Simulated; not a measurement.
LaH3O3

Input file:

```
crystal:
  lattice:
    - [6.515282406, 0.0, 0.0]
    - [0.0, 3.83296175, 0.0]
    - [-3.2550350808, 0.0, 5.6636436122]
  atoms:
    - { symbol: La, position: [0.83334817, 0.75, 0.16736678] }
    - { symbol: La, position: [0.16665183, 0.25, 0.83263322] }
    - { symbol: H, position: [0.77417164, 0.75, 0.64242558] }
    - { symbol: H, position: [0.36349516, 0.75, 0.22214342] }
    - { symbol: H, position: [0.35934867, 0.75, 0.63281048] }
    - { symbol: H, position: [0.22582836, 0.25, 0.35757442] }
    - { symbol: H, position: [0.63650484, 0.25, 0.77785658] }
    - { symbol: H, position: [0.64065133, 0.25, 0.36718952] }
    - { symbol: O, position: [0.88999139, 0.75, 0.80878511] }
    - { symbol: O, position: [0.4174454, 0.75, 0.10859717] }
    - { symbol: O, position: [0.19212603, 0.75, 0.58078896] }
    - { symbol: O, position: [0.11000861, 0.25, 0.19121489] }
    - { symbol: O, position: [0.5825546, 0.25, 0.89140283] }
    - { symbol: O, position: [0.80787397, 0.25, 0.41921104] }
kpoints:
  mp_grid: { grid: [4, 6, 4] }
scf:
  occupations: { method: fermi_dirac, width: 0.02 }
hamiltonian:
  xc: r2scan
  pseudopotentials: { kind: paw, frozen_core: stored }
output:
  forces: true
  stress: true
  populations: true
  efg:
    quadrupole_moments_barn: { La: 0.206, H: 0.00285783, O: -0.02558 }
  write_density: true
  write_potential: true
  elf: true
  volumetric_format: npy
```

Run with:

```sh
dft run input.yaml --threads 1 --pin off --max-ram 3072MiB --backend cpu --events-out ev --progress --plain --runs-dir out
```

Below, planes, directions and counts refer to the conventional cell (a = 6.52 Å, b = 3.83 Å, c = 6.53 Å, α = 90.00°, β = 119.89°, γ = 90.00°).

Space group P2₁/m; a cell that goes back to a database of computed crystals (as listed there, or changed since), not necessarily the ambient phase.

Theory: DFT, r2SCAN, plane-wave PAW, default files, scalar-relativistic, frozen cores.

Question: What will maps of the valence pseudo-density and electron localisation function show?

Answer: O–H (0.97 Å): the density is about 3.7 e/Å³ at the midpoint; the ELF climbs to about 0.95 towards the hydrogen, as it does in any bond to H (a covalent bond by its length).
La–O (2.58 Å): ρ is about 0.32 e/Å³ halfway; the ELF is about 0.15 at the midpoint: a closed-shell, largely ionic contact.

Question: Does the calculation give a band gap?

Answer: It is gapped, with a Kohn–Sham gap of 4.3 eV at the computed k-points, an upper bound to the gap of this method.

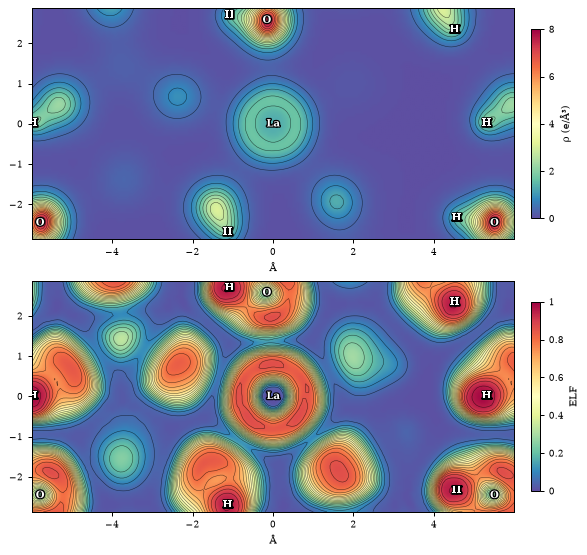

Computed valence pseudo-density and electron localisation function on the (111) plane of the conventional cell, in this order. Atoms just off the plane (O, 0.5 Å away) can leave unmarked features too.

The density is the valence pseudo-density of a PAW calculation; it isn't the true density close to the nuclei.

Timing: the run behind this (14 atoms in its input) needed 37 s of wall time on one thread of Intel Xeon 6975P-C (Granite Rapids), with a peak memory of 0.83 GiB. The host was shared, and the program was a development build.
